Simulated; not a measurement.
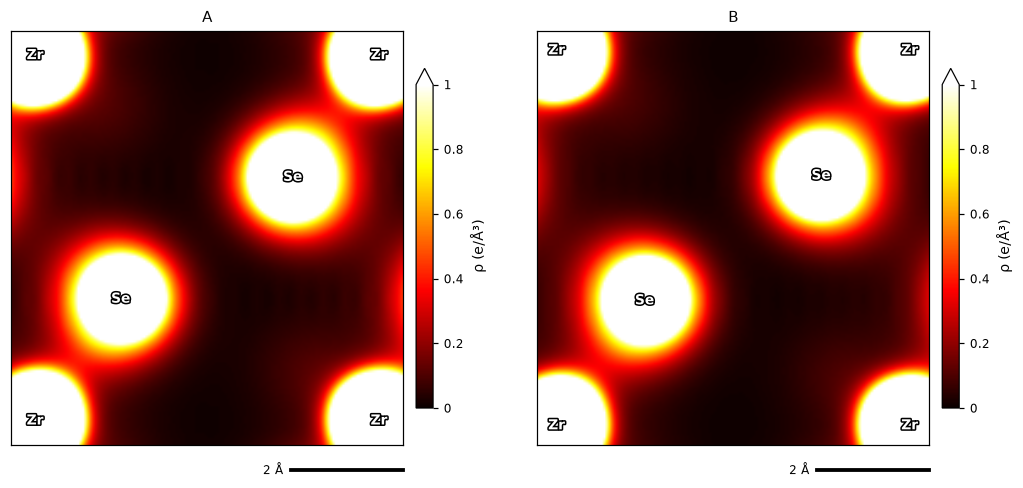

ZrSe₂. The valence electron density of two cells that differ in size, on the (110) plane of each (indices in the axes of the calculation cell), at one length scale and on one colour scale: B has 27.3 Å³ an atom and A 25.3.

All numbers below come from Kohn-Sham DFT of a periodic cell, PBE with D4, built-in PAW.

In a PAW calculation such maps are meaningful between the atoms, not at the nuclei.

Question: What changes from the larger cell to the smaller?

Answer: From the larger cell to the smaller, Zr–Se goes from 2.74 to 2.67 Å, and the density at its midpoint from 0.37 to 0.41 e/Å³; the pressure goes from −4.1 to 1.7 GPa; the Kohn–Sham gap goes from 0.47 eV to 0.39 eV.

Cost: of two timed runs behind this (PBE+D4 single point; inputs of 3 atoms), the shorter needed 3.3 s of wall time and the longer 3.5 s, on 2 threads of Arm Neoverse V1. The hosts were shared with other jobs. The program was a development build.
